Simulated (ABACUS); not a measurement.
# HoSb (Fm-3m) in ABACUS: further runs

One crystal, HoSb, is run at these levels: PBE; tasks: single point, relaxation of cell and atoms.

Everything below comes from runs of ABACUS 3.10.1. Logs are shortened: lines on timing, memory, paths and dates and some standing lists are left out, and cuts for length are marked.

## 1. The crystal as given

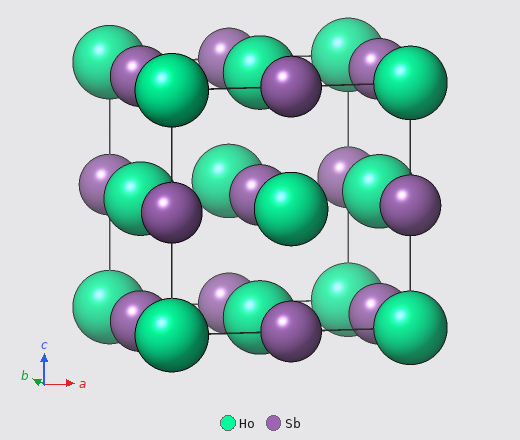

The structure, seen slightly off an axis (holmium green, antimony purple).

## 2. Single point, PBE

The input, run_abacus.py:

```python
"""ABACUS run from a structure file: ASE reads it, the script writes STRU, KPT and INPUT."""
import re
import subprocess
import spglib
from ase import Atoms
from ase.io import read
from ase.units import Bohr

atoms = read("HoSb.cif")
cell, frac, numbers = spglib.standardize_cell((atoms.cell[:], atoms.get_scaled_positions(), atoms.numbers), to_primitive=True, symprec=1e-4)
atoms = Atoms(numbers=numbers, cell=cell, scaled_positions=frac, pbc=True)  # the primitive cell
atoms = atoms[(-atoms.numbers).argsort(kind="stable")]  # ABACUS lists atoms element by element
pseudo = {'Ho': 'Ho.upf', 'Sb': 'Sb.upf'}
orbital = {'Ho': 'Ho_confined-atom_8au_2s1p1d.orb', 'Sb': 'Sb_confined-atom_8au_1s1p1d.orb'}
magmoms = None
kmesh = [7, 7, 7]
params = {
    'suffix': 'HoSb',
    'calculation': 'scf',
    'basis_type': 'lcao',
    'pseudo_dir': './',
    'orbital_dir': './',
    'symmetry': 1,
    'dft_functional': 'pbe',
    'ecutwfc': 100,
    'pseudo_rcut': 10,
    'nspin': 1,
    'nbands': 19,
    'ks_solver': 'genelpa',
    'smearing_method': 'fd',
    'smearing_sigma': 0.00367493,
    'scf_thr': 1e-07,
    'scf_nmax': 100,
    'mixing_type': 'broyden',
    'mixing_beta': 0.7,
    'cal_force': 1,
    'cal_stress': 1,
    'out_mul': 1,
    'out_chg': 1,
}

symbols = atoms.get_chemical_symbols()
elements = list(dict.fromkeys(symbols))
lines = ["ATOMIC_SPECIES"] + [f"{e} {atoms.get_masses()[symbols.index(e)]:.4f} {pseudo[e]}" for e in elements]
if orbital:
    lines += ["", "NUMERICAL_ORBITAL"] + [orbital[e] for e in elements]
lines += ["", "LATTICE_CONSTANT", f"{1 / Bohr:.10f}", "", "LATTICE_VECTORS"]
lines += [" ".join(f"{x:.10f}" for x in v) for v in atoms.cell]
lines += ["", "ATOMIC_POSITIONS", "Direct"]
for e in elements:
    lines += ["", e, "0.0", str(symbols.count(e))]
    for i, p in enumerate(atoms.get_scaled_positions(wrap=False)):
        if symbols[i] == e:
            mag = "" if magmoms is None else " mag " + " ".join(str(x) for x in (magmoms[i] if isinstance(magmoms[i], list) else [magmoms[i]]))
            lines.append(" ".join(f"{x:.10f}" for x in p) + " 1 1 1" + mag)
open("STRU", "w").write("\n".join(lines) + "\n")
open("KPT", "w").write("K_POINTS\n0\nGamma\n%d %d %d 0 0 0\n" % tuple(kmesh))
open("INPUT", "w").write("INPUT_PARAMETERS\n" + "".join(f"{k:<20s}{v}\n" for k, v in params.items()))

done = subprocess.run(['mpirun', '-np', '4', 'abacus'])
if done.returncode:
    raise SystemExit(done.returncode)
log = open("OUT.HoSb/running_scf.log").read()
print("final energy (eV):", re.findall(r"FINAL_ETOT_IS (\S+)", log))
```

The input, HoSb.cif:

```cif
data_HoSb
_cell_length_a 6.13000000
_cell_length_b 6.13000000
_cell_length_c 6.13000000
_cell_angle_alpha 90.00000000
_cell_angle_beta 90.00000000
_cell_angle_gamma 90.00000000
_space_group_name_H-M_alt 'Fm-3m'
_space_group_name_Hall '-F 4 2 3'
_space_group_IT_number 225
loop_
_space_group_symop_operation_xyz
'x,y,z'
'-x,-y,-z'
'-y,x,z'
'y,-x,-z'
'-x,-y,z'
'x,y,-z'
'y,-x,z'
'-y,x,-z'
'x,-y,-z'
'-x,y,z'
'-y,-x,-z'
'y,x,z'
'-x,y,-z'
'x,-y,z'
'y,x,-z'
'-y,-x,z'
'z,x,y'
'-z,-x,-y'
'z,-y,x'
'-z,y,-x'
'z,-x,-y'
'-z,x,y'
'z,y,-x'
'-z,-y,x'
'-z,x,-y'
'z,-x,y'
'-z,-y,-x'
'z,y,x'
'-z,-x,y'
'z,x,-y'
'-z,y,x'
'z,-y,-x'
'y,z,x'
'-y,-z,-x'
'x,z,-y'
'-x,-z,y'
'-y,z,-x'
'y,-z,x'
'-x,z,y'
'x,-z,-y'
'-y,-z,x'
'y,z,-x'
'-x,-z,-y'
'x,z,y'
'y,-z,-x'
'-y,z,x'
'x,-z,y'
'-x,z,-y'
'x,y+1/2,z+1/2'
'-x,-y+1/2,-z+1/2'
'-y,x+1/2,z+1/2'
[... 62 lines left out ...]
'-z+1/2,-x,-y+1/2'
'z+1/2,-y,x+1/2'
'-z+1/2,y,-x+1/2'
'z+1/2,-x,-y+1/2'
'-z+1/2,x,y+1/2'
'z+1/2,y,-x+1/2'
'-z+1/2,-y,x+1/2'
'-z+1/2,x,-y+1/2'
'z+1/2,-x,y+1/2'
'-z+1/2,-y,-x+1/2'
'z+1/2,y,x+1/2'
'-z+1/2,-x,y+1/2'
'z+1/2,x,-y+1/2'
'-z+1/2,y,x+1/2'
'z+1/2,-y,-x+1/2'
'y+1/2,z,x+1/2'
'-y+1/2,-z,-x+1/2'
'x+1/2,z,-y+1/2'
'-x+1/2,-z,y+1/2'
'-y+1/2,z,-x+1/2'
'y+1/2,-z,x+1/2'
'-x+1/2,z,y+1/2'
'x+1/2,-z,-y+1/2'
'-y+1/2,-z,x+1/2'
'y+1/2,z,-x+1/2'
'-x+1/2,-z,-y+1/2'
'x+1/2,z,y+1/2'
'y+1/2,-z,-x+1/2'
'-y+1/2,z,x+1/2'
'x+1/2,-z,y+1/2'
'-x+1/2,z,-y+1/2'
'x+1/2,y+1/2,z'
'-x+1/2,-y+1/2,-z'
'-y+1/2,x+1/2,z'
'y+1/2,-x+1/2,-z'
'-x+1/2,-y+1/2,z'
'x+1/2,y+1/2,-z'
'y+1/2,-x+1/2,z'
'-y+1/2,x+1/2,-z'
'x+1/2,-y+1/2,-z'
'-x+1/2,y+1/2,z'
'-y+1/2,-x+1/2,-z'
'y+1/2,x+1/2,z'
'-x+1/2,y+1/2,-z'
'x+1/2,-y+1/2,z'
'y+1/2,x+1/2,-z'
'-y+1/2,-x+1/2,z'
'z+1/2,x+1/2,y'
'-z+1/2,-x+1/2,-y'
'z+1/2,-y+1/2,x'
'-z+1/2,y+1/2,-x'
'z+1/2,-x+1/2,-y'
'-z+1/2,x+1/2,y'
'z+1/2,y+1/2,-x'
'-z+1/2,-y+1/2,x'
'-z+1/2,x+1/2,-y'
'z+1/2,-x+1/2,y'
'-z+1/2,-y+1/2,-x'
'z+1/2,y+1/2,x'
'-z+1/2,-x+1/2,y'
'z+1/2,x+1/2,-y'
'-z+1/2,y+1/2,x'
'z+1/2,-y+1/2,-x'
'y+1/2,z+1/2,x'
'-y+1/2,-z+1/2,-x'
'x+1/2,z+1/2,-y'
'-x+1/2,-z+1/2,y'
'-y+1/2,z+1/2,-x'
'y+1/2,-z+1/2,x'
'-x+1/2,z+1/2,y'
'x+1/2,-z+1/2,-y'
'-y+1/2,-z+1/2,x'
'y+1/2,z+1/2,-x'
'-x+1/2,-z+1/2,-y'
'x+1/2,z+1/2,y'
'y+1/2,-z+1/2,-x'
'-y+1/2,z+1/2,x'
'x+1/2,-z+1/2,y'
'-x+1/2,z+1/2,-y'
loop_
_atom_site_label
_atom_site_type_symbol
_atom_site_symmetry_multiplicity
_atom_site_Wyckoff_symbol
_atom_site_fract_x
_atom_site_fract_y
_atom_site_fract_z
_atom_site_occupancy
Ho1 Ho 4 a 0.0000000000 0.0000000000 0.0000000000 1
Sb1 Sb 4 b 0.5000000000 0.0000000000 0.0000000000 1
```

Potentials or basis: PseudoDojo NC SR 0.4.1 PBE standard, lanthanides 3+ (f in core), SZ LCAO (the cutoffs set its grid).

Launch:

```
OMP_NUM_THREADS=1 python run_abacus.py > log
```

running log:

```text
ABACUS v3.10.1

               Atomic-orbital Based Ab-initio Computation at UStc

 ------------------------------------------------------------------------------------

 READING GENERAL INFORMATION
                           global_out_dir = OUT.HoSb/
                           global_in_card = INPUT
                               pseudo_dir = ./
                              orbital_dir = ./
                                    DSIZE = 4
                                    GSIZE = 1

 READING UNITCELL INFORMATION
                                    ntype = 2
                  lattice constant (Bohr) = 1.88973
              lattice constant (Angstrom) = 1

 READING ATOM TYPE 1
                               atom label = Ho
                      L=0, number of zeta = 2
                      L=1, number of zeta = 1
                      L=2, number of zeta = 1
             number of atom for this type = 1

 READING ATOM TYPE 2
                               atom label = Sb
                      L=0, number of zeta = 1
                      L=1, number of zeta = 1
                      L=2, number of zeta = 1
             number of atom for this type = 1

                        TOTAL ATOM NUMBER = 2
DIRECT COORDINATES
    atom                   x                   y                   z     mag                  vx                  vy                  vz
taud_Ho1            0.0000000000        0.0000000000        0.0000000000  0.0000        0.0000000000        0.0000000000        0.0000000000
taud_Sb1            0.5000000000        0.5000000000        0.5000000000  0.0000        0.0000000000        0.0000000000        0.0000000000

                          Volume (Bohr^3) = 388.614
                             Volume (A^3) = 57.5865

 Lattice vectors: (Cartesian coordinate: in unit of a_0)
                   +0              +3.065              +3.065
               +3.065                  +0              +3.065
               +3.065              +3.065                  +0
 Reciprocal vectors: (Cartesian coordinate: in unit of 2 pi/a_0)
            -0.163132           +0.163132           +0.163132
            +0.163132           -0.163132           +0.163132
            +0.163132           +0.163132           -0.163132
 The esolver type has been set to : ksdft_lcao

                PAO radial cut off (Bohr) = 10

 Read in pseudopotential file is Ho.upf
                     pseudopotential type = NC
          exchange-correlation functional = PBE
                 nonlocal core correction = 1
                        valence electrons = 11
                                     lmax = 3
                           number of zeta = 4
                     number of projectors = 7
                           L of projector = 0
                           L of projector = 0
                           L of projector = 1
                           L of projector = 1
                           L of projector = 2
                           L of projector = 2
                           L of projector = 3
                PAO radial cut off (Bohr) = 10

 Read in pseudopotential file is Sb.upf
[... 164 lines left out ...]
 SELF-CONSISTENT
 -------------------------------------------

 SETUP SEARCHING RADIUS FOR PROGRAM TO SEARCH ADJACENT ATOMS
                  longest orb rcut (Bohr) = 8
   longest nonlocal projector rcut (Bohr) = 2.54
                     search radius (Bohr) = 21.1
              searching radius is (Bohr)) = 21.1
         searching radius unit is (Bohr)) = 1.89
                         PeriodicBoundary = 1
                        Radius(unit:lat0) = 11.2
                                   glayer = [ 5, 5, 5 ]
                             glayer_minus = [ 4, 4, 4 ]

Find the coordinate range of the input atom(unit:lat0).
                                  min_tau = [ -24.5, -24.5, -24.5 ]
                                  max_tau = [ 27.6, 27.6, 27.6 ]
                                BoxNumber = [ 9, 9, 9 ]

 SETUP EXTENDED REAL SPACE GRID FOR GRID INTEGRATION
                          real space grid = [ 54, 54, 54 ]
                 big cell numbers in grid = [ 27, 27, 27 ]
             meshcell numbers in big cell = [ 2, 2, 2 ]
                        extended fft grid = [ 33, 33, 33 ]
                dimension of extened grid = [ 94, 94, 94 ]
                            UnitCellTotal = 125
              Atom number in sub-FFT-grid = 2
    Local orbitals number in sub-FFT-grid = 19
                                ParaV.nnr = 6250
                                 init_chg = atomic

 LCAO ALGORITHM --------------- ION=   1  ELEC=   1--------------------------------

 Density error is 0.0508482009812
----------------------------------------------------------
     Energy           Rydberg                 eV
----------------------------------------------------------
 E_KohnSham     -270.3061796363      -3677.7042476659
 E_Harris       -269.1343894662      -3661.7612244916
 E_Fermi        0.7967076879         10.8397641952
----------------------------------------------------------
[... 69 lines left out ...]
 Density error is 2.86991197565e-08
----------------------------------------------------------
     Energy           Rydberg                 eV
----------------------------------------------------------
 E_KohnSham     -270.3192783883      -3677.8824653287
 E_KS(sigma->0) -270.3191715054      -3677.8810111129
 E_Harris       -270.3192778295      -3677.8824577257
 E_band         -19.3447095914       -263.1982765977
 E_one_elec     -92.6168136863       -1260.1163967381
 E_Hartree      58.1535889339        791.2201686511
 E_xc           -67.8680483899       -923.3921702424
 E_Ewald        -167.9877914803      -2285.5911585676
 E_entropy(-TS) -0.0002137657        -0.0029084316
 E_descf        0.0000000000         0.0000000000
 E_exx          0.0000000000         0.0000000000
 E_Fermi        0.8084368616         10.9993477909
----------------------------------------------------------

 charge density convergence is achieved
 final etot is -3677.8824653 eV
 EFERMI = 10.999347791 eV

 STATE ENERGY(eV) AND OCCUPATIONS    NSPIN == 1
 1/20 kpoint (Cartesian) = 0.0000 0.0000 0.0000 (1628 pws)
       1       -38.6024     0.00583090
       2       -16.3623     0.00583090
       3       -16.3623     0.00583090
       4       -16.3204     0.00583090
       5       -16.3204     0.00583090
       6       -16.3204     0.00583090
[... 104 lines left out ...]
       6       -16.3170       0.139942
[... 11 lines left out ...]
      18        16.2184    6.51952e-47
      19        19.9726    1.60403e-79

[... levels at 14 further k points ...]

 correction force for each atom along direction 1 is -9.65924e-15
 correction force for each atom along direction 2 is 8.09951e-14
 correction force for each atom along direction 3 is -5.38730e-14
------------------------------------------------------------------------------------------
 TOTAL-FORCE (eV/Angstrom)
------------------------------------------------------------------------------------------
                       Ho1         0.0000000000         0.0000000000         0.0000000000
                       Sb1         0.0000000000         0.0000000000         0.0000000000
------------------------------------------------------------------------------------------

----------------------------------------------------------------
 TOTAL-STRESS (KBAR)
----------------------------------------------------------------
        -8.6337770602        -0.0000000000         0.0000000000
        -0.0000000000        -8.6337770602        -0.0000000000
         0.0000000000        -0.0000000000        -8.6337770602
----------------------------------------------------------------
 TOTAL-PRESSURE: -8.633777 KBAR

 --------------------------------------------
 !FINAL_ETOT_IS -3677.8824653286874309 eV
 --------------------------------------------
```

Run time: 2.4 s. Hardware: 4 MPI ranks of AMD EPYC 9R45 (Zen 5), shared host; peak memory 0.4 GiB.

The run converged, but some of its settings lie outside the range that counts as converged, so its numbers aren't taken as properties of the crystal.

Results:

| Quantity | Value |
| --- | --- |
| Free energy | -3677.8825 eV |
| Band gap on the k mesh | none (metal or under the smearing width) |
| Mulliken charges | Ho +0.65; Sb -0.65 e |

Caveat: the atomic orbitals were generated for these runs and aren't a published set; Mulliken charges move with the basis; the local potential of these files has a noisy tail that shifts the pressure, which isn't listed; the 4f electrons are frozen in the core as for a trivalent ion, so they carry no moment and show no levels; the basis of atomic orbitals isn't converged, which shifts pressures, moduli and gaps.

## 3. Relaxation of cell and atoms, PBE

The input, run_abacus.py:

```python
"""Relaxation by an ASE optimiser with ABACUS as a small file-based calculator."""
import re
import subprocess
import numpy as np
from ase.calculators.calculator import Calculator, all_changes
from ase.filters import FrechetCellFilter
from ase.io import read
from ase.optimize import BFGS
from ase.stress import full_3x3_to_voigt_6_stress
from ase.units import Bohr, GPa

atoms = read("POSCAR")
atoms = atoms[(-atoms.numbers).argsort(kind="stable")]  # ABACUS lists atoms element by element
pseudo = {'Ho': 'Ho.upf', 'Sb': 'Sb.upf'}
orbital = {'Ho': 'Ho_confined-atom_8au_2s1p1d.orb', 'Sb': 'Sb_confined-atom_8au_1s1p1d.orb'}
magmoms = None
kmesh = [7, 7, 7]
params = {
    'suffix': 'HoSb',
    'calculation': 'scf',
    'basis_type': 'lcao',
    'pseudo_dir': './',
    'orbital_dir': './',
    'symmetry': 1,
    'dft_functional': 'pbe',
    'ecutwfc': 100,
    'pseudo_rcut': 10,
    'nspin': 1,
    'nbands': 17,
    'ks_solver': 'genelpa',
    'smearing_method': 'fd',
    'smearing_sigma': 0.00367493,
    'scf_thr': 1e-07,
    'scf_nmax': 100,
    'mixing_type': 'broyden',
    'mixing_beta': 0.7,
    'cal_force': 1,
    'cal_stress': 1,
    'out_mul': 1,
}

def write_input(atoms):
    symbols = atoms.get_chemical_symbols()
    elements = list(dict.fromkeys(symbols))
    lines = ["ATOMIC_SPECIES"] + [f"{e} {atoms.get_masses()[symbols.index(e)]:.4f} {pseudo[e]}" for e in elements]
    if orbital:
        lines += ["", "NUMERICAL_ORBITAL"] + [orbital[e] for e in elements]
    lines += ["", "LATTICE_CONSTANT", f"{1 / Bohr:.10f}", "", "LATTICE_VECTORS"]
    lines += [" ".join(f"{x:.10f}" for x in v) for v in atoms.cell]
    lines += ["", "ATOMIC_POSITIONS", "Direct"]
    for e in elements:
        lines += ["", e, "0.0", str(symbols.count(e))]
        for i, p in enumerate(atoms.get_scaled_positions(wrap=False)):
            if symbols[i] == e:
                mag = "" if magmoms is None else " mag " + " ".join(str(x) for x in (magmoms[i] if isinstance(magmoms[i], list) else [magmoms[i]]))
                lines.append(" ".join(f"{x:.10f}" for x in p) + " 1 1 1" + mag)
    open("STRU", "w").write("\n".join(lines) + "\n")
    open("KPT", "w").write("K_POINTS\n0\nGamma\n%d %d %d 0 0 0\n" % tuple(kmesh))
    open("INPUT", "w").write("INPUT_PARAMETERS\n" + "".join(f"{k:<20s}{v}\n" for k, v in params.items()))

class Abacus(Calculator):
    implemented_properties = ["energy", "free_energy", "forces", "stress"]

    def calculate(self, atoms=None, properties=("energy",), system_changes=all_changes):
        super().calculate(atoms, properties, system_changes)
        write_input(self.atoms)
        subprocess.run(['mpirun', '-np', '4', 'abacus'], check=True)
        log = open("OUT.HoSb/running_scf.log").read()
        if "charge density convergence is achieved" not in log:
            raise RuntimeError("SCF not converged")
        rows = lambda title, n: np.array([l.split()[-3:] for l in log.split(title)[-1].split("\n")[2:2 + n]], float)
        energy = float(re.findall(r"FINAL_ETOT_IS (\S+)", log)[-1])
        stress = -rows("TOTAL-STRESS", 3) / 10 * GPa  # ABACUS prints kbar, compression positive
        self.results = dict(energy=energy, free_energy=energy, forces=rows("TOTAL-FORCE", len(self.atoms)), stress=full_3x3_to_voigt_6_stress(stress))

atoms.calc = Abacus()
opt = BFGS(FrechetCellFilter(atoms), logfile="opt.log", trajectory="relax.traj")
print("optimiser converged:", opt.run(fmax=0.01, steps=60))
```

The input, POSCAR:

```
HoSb
1.0
    0.0000000000      3.0650000000      3.0650000000
    3.0650000000      0.0000000000      3.0650000000
    3.0650000000      3.0650000000      0.0000000000
Ho Sb
1 1
Direct
    0.0000000000      0.0000000000      0.0000000000
    0.5000000000      0.5000000000      0.5000000000
```

Potentials or basis: PseudoDojo NC SR 0.4.1 PBE standard, lanthanides 3+ (f in core), SZ LCAO (the cutoffs set its grid).

Launch:

```
OMP_NUM_THREADS=1 python run_abacus.py > log
```

It took 6 s on 4 MPI ranks of AMD EPYC 9R45 (Zen 5), shared host; peak memory 0.4 GiB.

The run converged, but some of its settings lie outside the range that counts as converged, so its numbers aren't taken as properties of the crystal.

What came out:

| Quantity | Value |
| --- | --- |
| Free energy | -3677.8842 eV |
| Band gap on the k mesh | none (metal or under the smearing width) |
| Mulliken charges | Ho +0.64; Sb -0.64 e |

Caveat: the atomic orbitals were generated for these runs and aren't a published set; Mulliken charges move with the basis; the local potential of these files has a noisy tail that shifts the pressure, which isn't listed; the 4f electrons are frozen in the core as for a trivalent ion, so they carry no moment and show no levels; the basis of atomic orbitals isn't converged, which shifts pressures, moduli and gaps.
